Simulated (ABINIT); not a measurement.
```
CELL_PARAMETERS angstrom
3.19745 0.00000 0.00000
-1.59872 2.76907 0.00000
0.00000 0.00000 7.94275
ATOMIC_POSITIONS crystal
Se 0.00000 0.00000 0.00000
Ti 0.66667 0.33333 0.50000
Ti 0.33333 0.66667 0.77290
Ti 0.33333 0.66667 0.22710
```

Space group P-6m2; a cell that goes back to a database of computed crystals (as listed there, or changed since), not necessarily the ambient phase.

Method: Kohn-Sham DFT of a periodic cell, r2SCAN, JTH PAW PBE v2.0 (ABINIT).

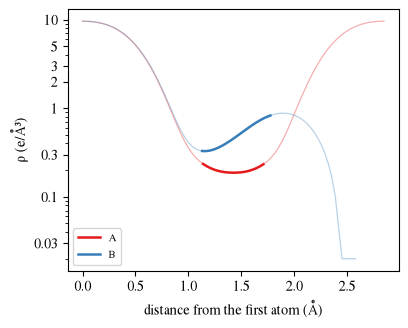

Ti3Se. Valence charge density (pseudo) along straight lines between neighbouring atoms. Thin, pale parts lie inside the atomic spheres.

Core electrons are frozen (PAW), and the valence fields are smoothed inside the atomic spheres.

Which curve belongs to which contact (Ti–Se and Ti–Ti)? The first atom named is at distance zero.

Answer. Curve A: Ti–Ti (2.85 Å): ρ is about 0.19 e/Å³ halfway. Curve B: Ti–Se (2.58 Å): ρ at the midpoint is about 0.36 e/Å³.

Time and hardware: the r2SCAN band structure behind this (4 atoms in its input) took 11 min (wall time) on one thread of Arm Neoverse V2. Command: `abinit run.abi > log 2>&1`. The host was shared, so the time is rough.
